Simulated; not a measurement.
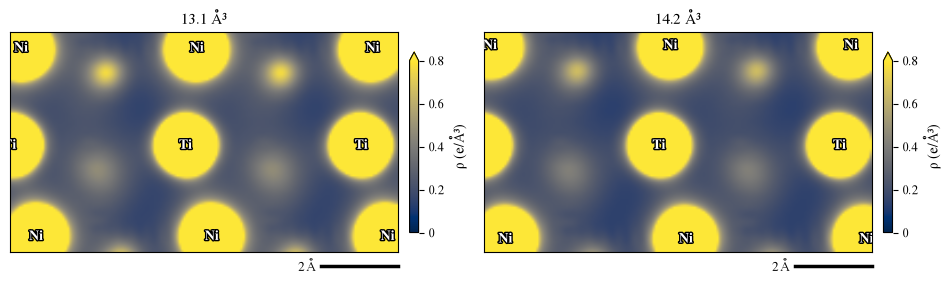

TiNi. The valence pseudo-density of cells scaled evenly to different volumes (given per atom above each panel), on the (11̄0) plane of each (indices in the axes of the cell below), at one length scale and on one colour scale.

The program warned that a starting moment wasn't kept; spin-polarised, but the moments vanished.

All numbers below come from Kohn-Sham DFT of a periodic cell, LDA, built-in PAW.

The largest cell:

```xyz
4
Lattice="2.9216 0.0000 0.0000 0.0000 4.1602 0.0000 -0.6531 0.0000 4.6835" Properties=species:S:1:pos:R:3 pbc="T T T"
Ni   -0.0011    3.1202    0.8187
Ni    2.2697    1.0401    3.8648
Ti    1.5361    1.0401    1.3189
Ti    0.7325    3.1202    3.3646
```

| volume (Å³/atom) | Ti–Ni contact in the plane (Å) | ρ at its midpoint (e/Å³) | pressure (GPa) | 
| --- | --- | --- | --- |
| 13.14 | 2.481 | 0.339 | −5.0 | 
| 13.68 | 2.515 | ? | ? | 
| 14.23 | 2.548 | 0.302 | −16.3 | 

What values belong in the row with question marks?

Answer. Over the known rows ln ρ falls by 1.72 per Å of Ti–Ni distance (the line through the two), which gives 0.320 e/Å³ at 2.515 Å; the calculation gives 0.319 e/Å³. For the pressure, a straight line in volume between the neighbouring rows gives −10.6 GPa; the calculation gives −11.3, lower because pressure rises ever faster on compression.

Timing: 3 timed runs behind this (LDA single point; inputs of 4 atoms) needed 21 to 23 s of wall time each, on 2 threads of Arm Neoverse V2. Launch command: `dft run input.yaml --threads 2 --pin off --max-ram 5632MiB --backend cpu --events-out ev --progress --plain --runs-dir out`. The hosts were shared, and the program was a development build.
